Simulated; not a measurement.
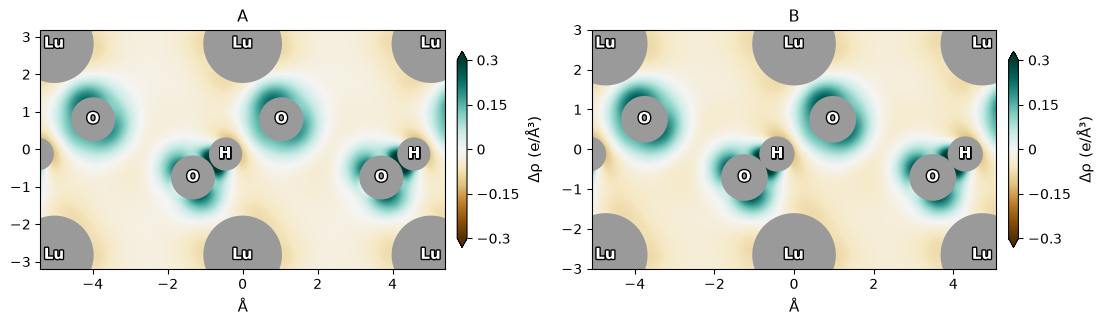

LuHO₂: deformation density on the (100) plane of the conventional cell at two volumes, with the same fractional coordinates and one colour scale. Grey discs cover the cores.

Space group Pmn2_1. The cell comes from a database of computed structures, not from a measurement.

Level of theory: DFT r2SCAN, scalar-relativistic, plane waves, PAW.

Question: How do the two volumes compare, and how does the bonding charge respond?

Answer: A is the larger cell: A has 120 % of the volume of B.
The pressure is 4 GPa in B and −19 GPa in A.
Bader charges in B: Lu +2.21, H +0.61 and O −1.41 e; in A: Lu +2.26, H +0.58 and O −1.42 e.
The rearranged charge is 0.28 e an atom in B and 0.29 e in A.
The scaled cell isn't relaxed: forces reach 1.9 eV/Å.

Time and hardware: of two timed runs behind this (inputs of 8 atoms), the shorter took 47 s of wall time and the longer 49 s, on 2 threads of Intel Xeon 6975P-C (Granite Rapids). The hosts were shared, and the program was a development build.
